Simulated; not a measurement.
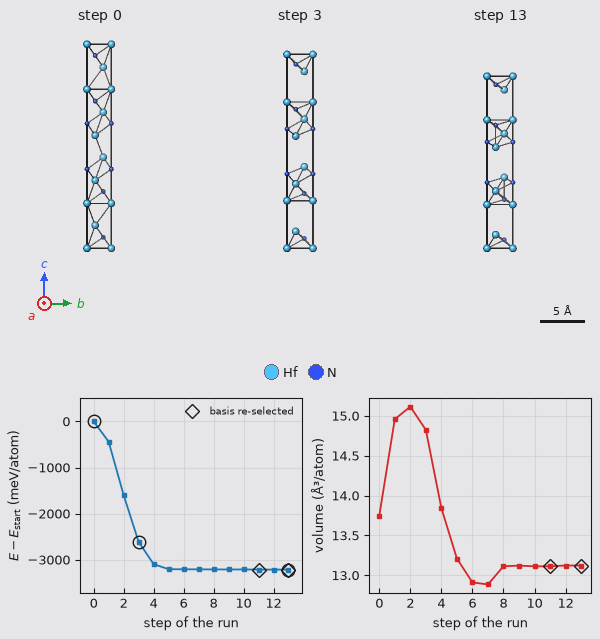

Frames of a relaxation of a crystal of Hf₃N₂ (set up in R-3m), marked on the history of the run. Style: ball-and-stick. Shown: the conventional cell (3 times the calculation's cell), along the a axis. Lengths and directions refer to the drawn axes.

Case: relaxed kmesh: [1, 1, 1] Gamma-centred.

These are results of DFT PBEsol, scalar-relativistic, plane waves, PAW, not measurements.

Input file:
```yaml
crystal:
  lattice:
    - [1.5994260774, 0.9234290764, 7.7548432223]
    - [-1.5994260774, 0.9234290764, 7.7548432223]
    - [0.0, -1.8468581527, 7.7548432223]
  atoms:
    - { symbol: Hf, position: [0.77941866, 0.77941866, 0.77941866] }
    - { symbol: Hf, position: [0.22058134, 0.22058134, 0.22058134] }
    - { symbol: Hf, position: [0.0, 0.0, 0.0] }
    - { symbol: "N", position: [0.61191553, 0.61191553, 0.61191553] }
    - { symbol: "N", position: [0.38808447, 0.38808447, 0.38808447] }
basis:
  ecutwfc: 420
kpoints:
  mp_grid: { grid: [1, 1, 1] }
hamiltonian:
  xc: pbesol
scf:
  occupations: { method: gaussian, width: 0.1 }
output:
  forces: true
  stress: true
  eigenvalues: true
relax:
  adjacent_minimum: "off"
  f_tol: 0.01
  max_steps: 60
  cell: { stress_tol: 0.05 }
```

Run as
```bash
dft run input.yaml --threads 1 --pin off --max-ram 2560MiB --backend cpu --events-out ev --progress --plain --runs-dir out
```

**Describe the path.**

The largest moves relative to the cell, 0.66 Å, are those of Hf1 and Hf2. Hf1 goes along −c. By element the largest moves are Hf 0.66 Å, N 0.11 Å. The drawn cell changes as follows: a = b 3.199 → 3.403 Å (+6.4 %), c 23.265 → 19.623 Å (−15.7 %); the volume changes by −4.5 %. Some distances before and after: Hf1–N4 3.897 → 2.520 Å, Hf1–Hf2 3.115 → 3.954 Å, Hf1–Hf3 3.208 → 2.506 Å, Hf1–N5 2.287 → 2.051 Å. Bond angles that change, for instance: Hf2–N4–Hf2 88.7° → 112.1°, Hf2–N4–Hf3 90.1° → 72.4°, Hf3–N4–Hf3 90.9° → 102.0°. The space group stays R-3m (No. 166). Over 11 accepted moves (13 points after the start) the energy falls by 3213 meV per atom. Largest force component: 3.9 eV/Å at the start, 0.0022 eV/Å at the end. Pressure: 23.73 GPa at the start and −0.01 GPa at the end. The SCF was repeated twice at an unchanged geometry on a basis and grid sized afresh for the cell, which shifted the energy by 2.8 meV per atom at most. Energy changes below include the shifts from bases selected anew. From step 0 to 3: Hf atoms move most (0.56 Å), volume +7.9 %, energy −2611 meV per atom. From step 3 to 13: Hf atoms move most (0.16 Å), volume −11.5 %, energy −602 meV per atom.

The PBEsol cell relaxation behind this (5 atoms in its input) took 23 s of wall time on one thread of Intel Xeon at 2.5 GHz (Skylake/Cascade Lake), with a peak memory of 0.33 GiB. The host was shared, so the time is rough. The program was a development build.
